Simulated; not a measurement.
# Run report: Sr₆Sn₃O₁₁ (charge +2), geometry relaxation (part 3 of 3)

Continued. System: Sr₆Sn₃O₁₁ (defect cell, 20 atoms in the cell, total charge +2). Method: DFT PBE, scalar-relativistic, plane waves, PAW, no spin polarisation; cutoff 420 eV, 4×4×4 k-mesh, Gaussian smearing of 0.05 eV. The structure derives from an entry of the Crystallography Open Database. It belongs to a series of runs on one base structure; here: O vacancy after atom 15 has jumped, atoms relaxed.

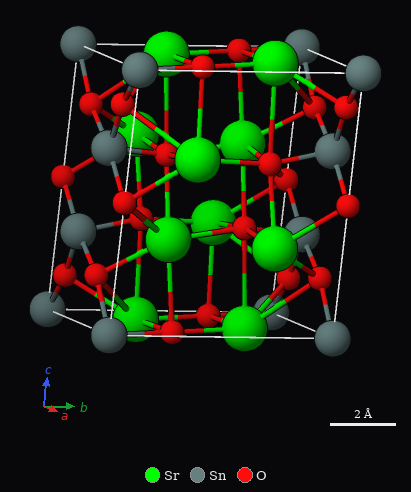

**Figure 1.** The geometry at step 5 of the log (ball-and-stick view of the cell of the calculation, seen slightly off an axis).

**Trajectory as extended XYZ (Å, eV, eV/Å), 5 of the 8 frames kept, from step=1 to step=8**
```
20
Lattice="-4.1144 -4.1144 0.0000 -2.0572 -2.0572 6.3321 -8.2288 4.1144 0.0000" Properties=species:S:1:pos:R:3:forces:R:3 step=1 energy=-45616.03374
Sr   -8.2288    0.0000    4.4809   -0.2640   0.9022  -0.6004
Sr   -8.2288   -4.1144    4.4809    0.2640  -0.9022  -0.6004
Sr  -12.3433    0.0000    4.4809    0.0000   0.0000  -0.1579
Sr   -6.1716    2.0572    1.8513   -0.2640   0.9022   0.6004
Sr   -6.1716   -2.0572    1.8513    0.2640  -0.9022   0.6004
Sr   -2.0572   -2.0572    1.8513    0.0000   0.0000   0.1579
Sn   -8.2288    0.0000    0.0000   -2.7161   0.7539   0.0000
Sn   -4.1144    0.0000    0.0000    2.7161  -0.7539   0.0000
Sn   -4.1144   -4.1144    0.0000    0.0000   0.0000   0.0000
O    -4.1144    0.0000    2.0797   -1.0148   0.1796  -0.7929
O    -4.1144   -4.1144    2.0797    0.0000   0.0000  -0.3196
O   -10.2861   -2.0572    4.2524    1.0148  -0.1796   0.7929
O    -6.1716   -2.0572    4.2524   -1.0148   0.1796   0.7929
O   -10.2861    2.0572    4.2524    0.0000   0.0000   0.3196
O    -8.2288    0.0000    2.0797    1.0148  -0.1796  -0.7929
O    -2.0572    0.0000    0.0000   -0.6546   0.1987   0.0000
O   -10.2861    0.0000    0.0000    0.6546  -0.1987   0.0000
O    -8.2288    2.0572    0.0000    0.8031  -1.0873   0.0000
O    -8.2288   -2.0572    0.0000    0.0000   0.0000   0.0000
O    -4.1144   -2.0572    0.0000   -0.8031   1.0873   0.0000
20
Lattice="-4.1144 -4.1144 0.0000 -2.0572 -2.0572 6.3321 -8.2288 4.1144 0.0000" Properties=species:S:1:pos:R:3:forces:R:3 step=3 energy=-45617.32167
Sr   -8.2002    0.1492    4.3844   -0.1216  -0.2295   0.2008
Sr   -8.2575   -4.2637    4.3844    0.1216   0.2295   0.2008
Sr  -12.3433    0.0000    4.4829    0.0000   0.0000  -0.0408
Sr   -6.1430    2.2064    1.9477   -0.1216  -0.2295  -0.2008
Sr   -6.2003   -2.2064    1.9477    0.1216   0.2295  -0.2008
Sr   -2.0572   -2.0572    1.8492    0.0000   0.0000   0.0408
Sn   -8.2985    0.0076    0.0000    0.0599   0.2149   0.0000
Sn   -4.0448   -0.0076    0.0000   -0.0599  -0.2149   0.0000
Sn   -4.1144   -4.1144    0.0000    0.0000   0.0000   0.0000
O    -4.3128   -0.0085    2.0158   -0.2423   0.0792  -0.3318
O    -4.1144   -4.1144    2.0770    0.0000   0.0000   0.0221
O   -10.0877   -2.0487    4.3163    0.2423  -0.0792   0.3318
O    -6.3700   -2.0657    4.3163   -0.2423   0.0792   0.3318
O   -10.2861    2.0572    4.2552    0.0000   0.0000  -0.0221
O    -8.0304    0.0085    2.0158    0.2423  -0.0792  -0.3318
O    -2.0484   -0.0054    0.0000   -0.1469  -0.3172   0.0000
O   -10.2948    0.0054    0.0000    0.1469   0.3172   0.0000
O    -8.1104    2.0309    0.0000    0.1980   0.0039   0.0000
O    -8.2288   -2.0572    0.0000    0.0000   0.0000   0.0000
O    -4.2329   -2.0309    0.0000   -0.1980  -0.0039   0.0000
20
Lattice="-4.1144 -4.1144 0.0000 -2.0572 -2.0572 6.3321 -8.2288 4.1144 0.0000" Properties=species:S:1:pos:R:3:forces:R:3 step=5 energy=-45617.72751
Sr   -8.1756    0.0385    4.4081   -0.0678  -0.0305  -0.0211
Sr   -8.2821   -4.1530    4.4081    0.0678   0.0305  -0.0211
Sr  -12.3433    0.0000    4.4487    0.0000   0.0000   0.0149
Sr   -6.1184    2.0957    1.9240   -0.0678  -0.0305   0.0211
Sr   -6.2249   -2.0957    1.9240    0.0678   0.0305   0.0211
Sr   -2.0572   -2.0572    1.8835    0.0000   0.0000  -0.0149
Sn   -8.2643    0.0421    0.0000   -0.0689  -0.1089   0.0000
Sn   -4.0790   -0.0421    0.0000    0.0689   0.1089   0.0000
Sn   -4.1144   -4.1144    0.0000    0.0000   0.0000   0.0000
O    -4.4941    0.0203    1.9759    0.0138  -0.0825   0.0006
O    -4.1144   -4.1144    2.0666    0.0000   0.0000  -0.0574
O    -9.9064   -2.0775    4.3562   -0.0138   0.0825  -0.0006
O    -6.5513   -2.0369    4.3562    0.0138  -0.0825  -0.0006
O   -10.2861    2.0572    4.2656    0.0000   0.0000   0.0574
O    -7.8492   -0.0203    1.9759   -0.0138   0.0825   0.0006
O    -2.0822   -0.2419    0.0000   -0.0934  -0.1349   0.0000
O   -10.2611    0.2419    0.0000    0.0934   0.1349   0.0000
O    -7.8672    2.0463    0.0000    0.1333   0.0043   0.0000
O    -8.2288   -2.0572    0.0000    0.0000   0.0000   0.0000
O    -4.4761   -2.0463    0.0000   -0.1333  -0.0043   0.0000
20
Lattice="-4.1144 -4.1144 0.0000 -2.0572 -2.0572 6.3321 -8.2288 4.1144 0.0000" Properties=species:S:1:pos:R:3:forces:R:3 step=6 energy=-45617.75428
Sr   -8.1808    0.0110    4.4026   -0.0384   0.0847  -0.0024
Sr   -8.2769   -4.1255    4.4026    0.0384  -0.0847  -0.0024
Sr  -12.3433    0.0000    4.4303    0.0000   0.0000  -0.0310
Sr   -6.1236    2.0682    1.9295   -0.0384   0.0847   0.0024
Sr   -6.2197   -2.0682    1.9295    0.0384  -0.0847   0.0024
Sr   -2.0572   -2.0572    1.9018    0.0000   0.0000   0.0310
Sn   -8.2752    0.0484    0.0000   -0.1470   0.2231   0.0000
Sn   -4.0681   -0.0484    0.0000    0.1470  -0.2231   0.0000
Sn   -4.1144   -4.1144    0.0000    0.0000   0.0000   0.0000
O    -4.4504   -0.0115    1.9821   -0.0822   0.0694   0.0004
O    -4.1144   -4.1144    2.0538    0.0000   0.0000  -0.0532
O    -9.9501   -2.0457    4.3500    0.0822  -0.0694  -0.0004
O    -6.5076   -2.0687    4.3500   -0.0822   0.0694  -0.0004
O   -10.2861    2.0572    4.2784    0.0000   0.0000   0.0532
O    -7.8929    0.0115    1.9821    0.0822  -0.0694   0.0004
O    -2.0841   -0.3520    0.0000   -0.0372   0.0386   0.0000
O   -10.2592    0.3520    0.0000    0.0372  -0.0386   0.0000
O    -7.7472    2.0501    0.0000   -0.0095  -0.1401   0.0000
O    -8.2288   -2.0572    0.0000    0.0000   0.0000   0.0000
O    -4.5961   -2.0501    0.0000    0.0095   0.1401   0.0000
20
Lattice="-4.1144 -4.1144 0.0000 -2.0572 -2.0572 6.3321 -8.2288 4.1144 0.0000" Properties=species:S:1:pos:R:3:forces:R:3 step=8 energy=-45617.76310
Sr   -8.1804    0.0219    4.4022    0.0059  -0.0030   0.0035
Sr   -8.2773   -4.1364    4.4022   -0.0059   0.0030   0.0035
Sr  -12.3433    0.0000    4.4307    0.0000   0.0000   0.0051
Sr   -6.1232    2.0792    1.9300    0.0059  -0.0030  -0.0035
Sr   -6.2201   -2.0792    1.9300   -0.0059   0.0030  -0.0035
Sr   -2.0572   -2.0572    1.9015    0.0000   0.0000  -0.0051
Sn   -8.2746    0.0512    0.0000    0.0125   0.0188   0.0000
Sn   -4.0687   -0.0512    0.0000   -0.0125  -0.0188   0.0000
Sn   -4.1144   -4.1144    0.0000    0.0000   0.0000   0.0000
O    -4.4732   -0.0003    1.9783    0.0016  -0.0005   0.0039
O    -4.1144   -4.1144    2.0529    0.0000   0.0000  -0.0017
O    -9.9272   -2.0570    4.3538   -0.0016   0.0005  -0.0039
O    -6.5305   -2.0575    4.3538    0.0016  -0.0005  -0.0039
O   -10.2861    2.0572    4.2793    0.0000   0.0000   0.0017
O    -7.8700    0.0003    1.9783   -0.0016   0.0005   0.0039
O    -2.0845   -0.3389    0.0000    0.0023  -0.0058   0.0000
O   -10.2588    0.3389    0.0000   -0.0023   0.0058   0.0000
O    -7.7616    2.0469    0.0000   -0.0107  -0.0054   0.0000
O    -8.2288   -2.0572    0.0000    0.0000   0.0000   0.0000
O    -4.5817   -2.0469    0.0000    0.0107   0.0054   0.0000
```

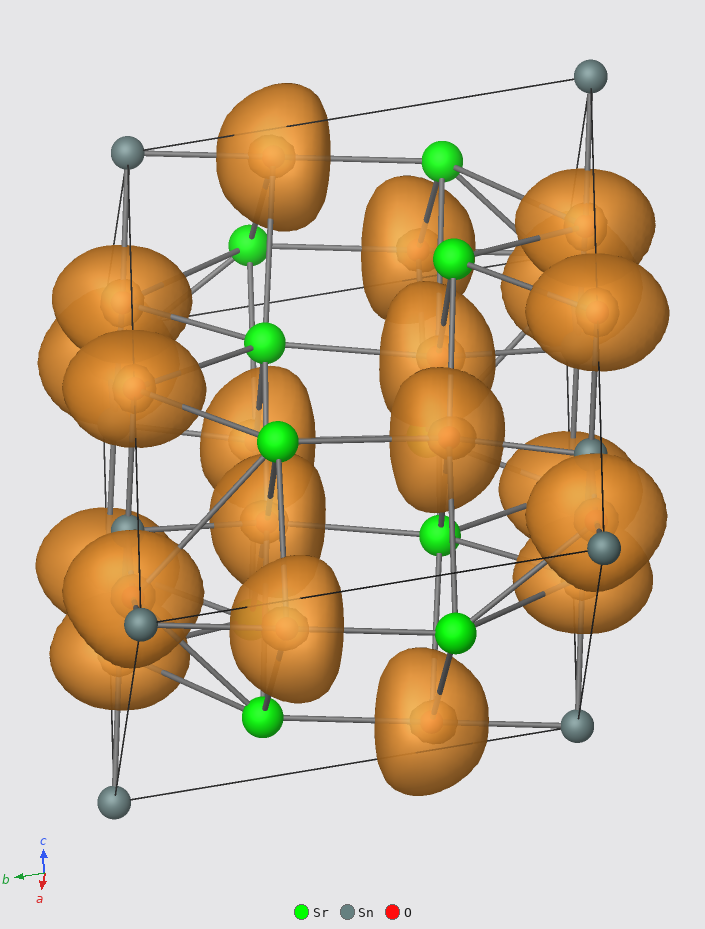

**Figure 2.** Isosurface of the electron localisation function at 0.65 (orange), seen at an oblique angle. Core shells and regions of very low density are left out. Sticks mark near contacts. The outline is the calculation cell. Profiles from the grid: Sn–O (2.00 Å): the ELF is about 0.25 at the midpoint. Sr–O (2.38 Å): the ELF peaks at about 0.80 in the valence shell of O, 0.6 Å from its nucleus, and drops to about 0.10 between the two atoms, which marks a closed-shell, largely ionic contact. In a PAW calculation such maps are meaningful between the atoms, not at the nuclei.

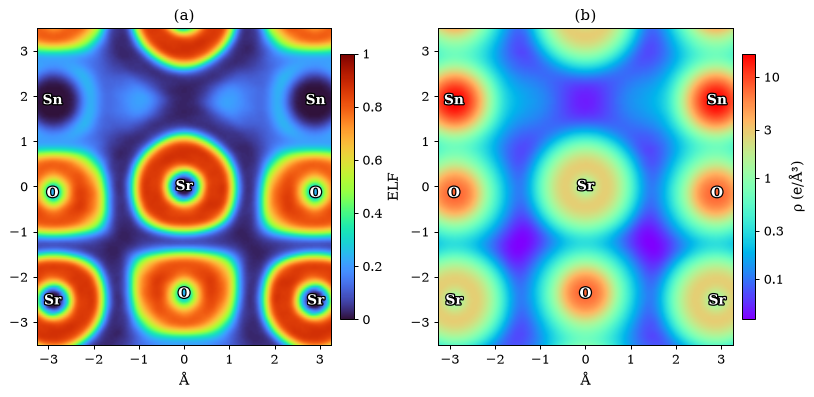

**Figure 3.** (a) ELF; (b) valence pseudo-density on the (001) plane of the calculation cell. Atoms in the plane: Sr, Sn and O. Sr–O (2.38 Å): ρ at the midpoint is about 0.33 e/Å³; the ELF peaks at about 0.80 in the valence shell of O, 0.6 Å from its nucleus, and drops to about 0.10 between the two atoms, as expected for two separate closed shells. Sn–O (2.05 Å): the density is about 0.69 e/Å³ at the midpoint; the ELF is about 0.25 at the midpoint. Away from the nuclei the density in this plane falls to 0.04 e/Å³ at its lowest. The strong features right at Sr lie inside the PAW spheres (semicore, d or f shells) and say nothing about bonding.

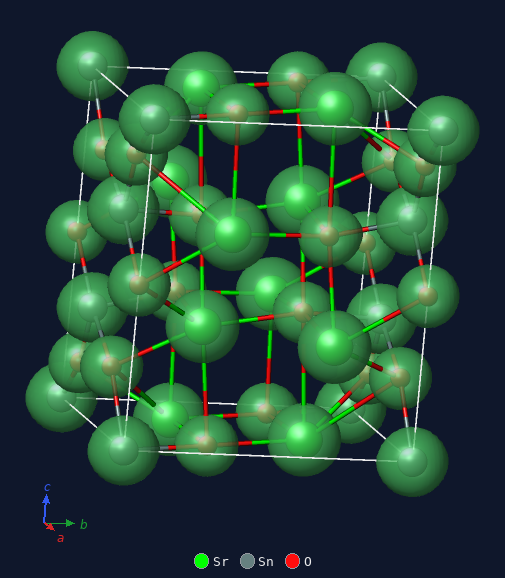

**Figure 4.** Isosurface of the valence electron density at 1 e/Å³ (green), seen slightly off an axis. Sticks mark near contacts. The outline is the calculation cell. At this value the density breaks into separate islands; it holds about 65 % of the electrons treated as valence (semicore included). It is pinched off along the Sn–O (2.00 Å), Sr–O (2.38 Å), Sn–O (2.05 Å) and Sn–O (2.11 Å) contacts. On the grid the lowest density along these lines, outside the cores, is 0.73 e/Å³ (Sn–O, 2.00 Å), 0.31 e/Å³ (Sr–O, 2.38 Å), 0.69 e/Å³ (Sn–O, 2.05 Å) and 0.58 e/Å³ (Sn–O, 2.11 Å).

This output came from the following input.

**Input**
```yaml
crystal:
  lattice:
    - [-4.1144240198, -4.1144240198, 0.0]
    - [-2.0572120099, -2.0572120099, 6.3321312202]
    - [-8.2288480395, 4.1144240198, 0.0]
  atoms:
    - { symbol: Sr, position: [0.3128457435, 0.7076418463, 0.6666666667] }
    - { symbol: Sr, position: [0.9795124102, 0.7076418463, 0.3333333333] }
    - { symbol: Sr, position: [0.6461790768, 0.7076418463, 1.0] }
    - { symbol: Sr, position: [0.0204875898, 0.2923581537, 0.6666666667] }
    - { symbol: Sr, position: [0.6871542565, 0.2923581537, 0.3333333333] }
    - { symbol: Sr, position: [0.3538209232, 0.2923581537, 0.0] }
    - { symbol: Sn, position: [0.6666666667, 0.0, 0.6666666667] }
    - { symbol: Sn, position: [0.3333333333, 0.0, 0.3333333333] }
    - { symbol: Sn, position: [1.0, 0.0, 0.0] }
    - { symbol: O, position: [0.1691162225, 0.3284342217, 0.3333333333] }
    - { symbol: O, position: [0.8357828892, 0.3284342217, 0.0] }
    - { symbol: O, position: [0.8308837775, 0.6715657783, 0.6666666667] }
    - { symbol: O, position: [0.4975504442, 0.6715657783, 0.3333333333] }
    - { symbol: O, position: [0.1642171108, 0.6715657783, 1.0] }
    - { symbol: O, position: [0.5024495558, 0.3284342217, 0.6666666667] }
    - { symbol: O, position: [0.1666666667, 0.0, 0.1666666667] }
    - { symbol: O, position: [0.8333333333, 0.0, 0.8333333333] }
    - { symbol: O, position: [0.3333333333, 0.0, 0.8333333333] }
    - { symbol: O, position: [1.0, 0.0, 0.5] }
    - { symbol: O, position: [0.6666666667, 0.0, 0.1666666667] }
total_charge: 2
basis:
  ecutwfc: 420
kpoints:
  mp_grid: { grid: [4, 4, 4] }
hamiltonian:
  xc: pbe
scf:
  occupations: { method: gaussian, width: 0.05 }
output:
  forces: true
  stress: true
  eigenvalues: true
  write_density: true
  write_potential: true
  elf: true
  volumetric_format: npy
relax:
  adjacent_minimum: "off"
  f_tol: 0.02
  max_steps: 50
```

Command:
```bash
dft run input.yaml --threads 4 --pin off --max-ram 9216MiB --backend cpu --events-out ev --progress --plain --runs-dir out
```

**Key numbers**

- outcome: converged
- electrons treated: 166
- free energy: −45617.7631 eV
- Fermi energy: 8.816 eV
- gap on the k-point mesh: 1.79 eV
- pressure: 5.48 GPa
- final volume: 321.58 Å³
- largest force (length of the vector) at the end: 0.023 eV/Å
- hardware: 4 threads of Arm Neoverse V1, 24 GiB of memory available, shared host
- wall time: 3.3 min (CPU time 13 min)
- peak memory: 1.3 GiB

Warnings of the run: the SCF threshold is looser than advised for the printed stress.
